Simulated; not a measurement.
System: bcc V, space group Im-3m (No. 229), 1 atom in the primitive cell. The cell is scaled at fixed shape and fractional positions; at the middle volume, cubic a = 3.029 Å. Computed with an electronic-structure code: LDA, built-in PAW, collinear spin, ferromagnetic start that ends with little or no moment, no spin-orbit coupling, 12×12×12 k mesh, 420 eV cutoff, Fermi-Dirac smearing of 0.05 eV.

It is a metal. At 13.89 Å³/atom some levels near the Fermi level are N single above at +1.63 eV, Γ triple above at +0.39 eV, N single below at −1.08 eV and Γ band bottom at −6.45 eV (named by k point, degeneracy and side).

> How does each level move against the Fermi level from 13.06 Å³/atom to 14.72 Å³/atom?

N single above goes from +1.84 to +1.45 eV, Γ triple above stays near +0.39 eV, N single below goes from −1.21 to −0.99 eV and Γ band bottom goes from −6.59 to −6.32 eV. The Fermi level lies 6.59 eV above the band bottom at the smallest volume and 6.32 eV at the largest, a power law of about V^−0.35.

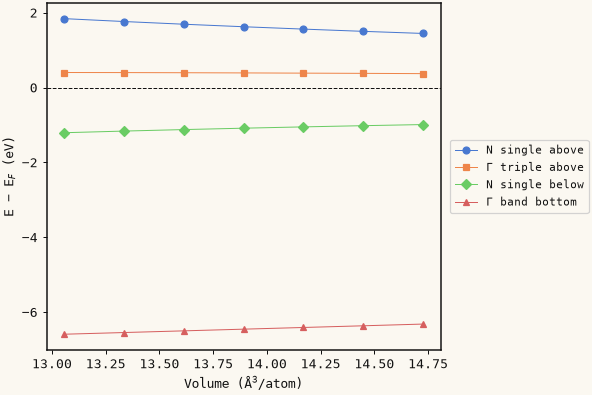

Levels at named k points against volume, from the Fermi level of each run. Each is named by its point, its degeneracy (spin aside) and its side of the Fermi level at the middle volume, where it is the nearest level on that side; the band bottom is the lowest valence level above the core-like shells.

| volume | N single above (eV) | Γ triple above (eV) | N single below (eV) | Γ band bottom (eV) |
| --- | --- | --- | --- | --- |
| 13.06 Å³/atom | 1.84 | 0.40 | −1.21 | −6.59 |
| 13.34 Å³/atom | 1.77 | 0.40 | −1.16 | −6.54 |
| 13.61 Å³/atom | 1.69 | 0.40 | −1.12 | −6.50 |
| 13.89 Å³/atom | 1.63 | 0.39 | −1.08 | −6.45 |
| 14.17 Å³/atom | 1.56 | 0.39 | −1.05 | −6.41 |
| 14.45 Å³/atom | 1.50 | 0.38 | −1.02 | −6.36 |
| 14.72 Å³/atom | 1.45 | 0.37 | −0.99 | −6.32 |

The PAW data sets were made with another functional. The Fermi level is that of this mesh and smearing. The pressure runs from −8 to −25 GPa along the series.

Time and hardware: 7 timed runs behind this (LDA single point) took 1.3 to 2 s of wall time each (median 1.6 s), on 2 threads of AMD EPYC 7R13 (Zen 3). Launch command: `dft run input.yaml --threads 2 --pin off --max-ram 5632MiB --backend cpu --events-out ev --progress --plain --runs-dir out`. The hosts were shared, and the program was a development build.
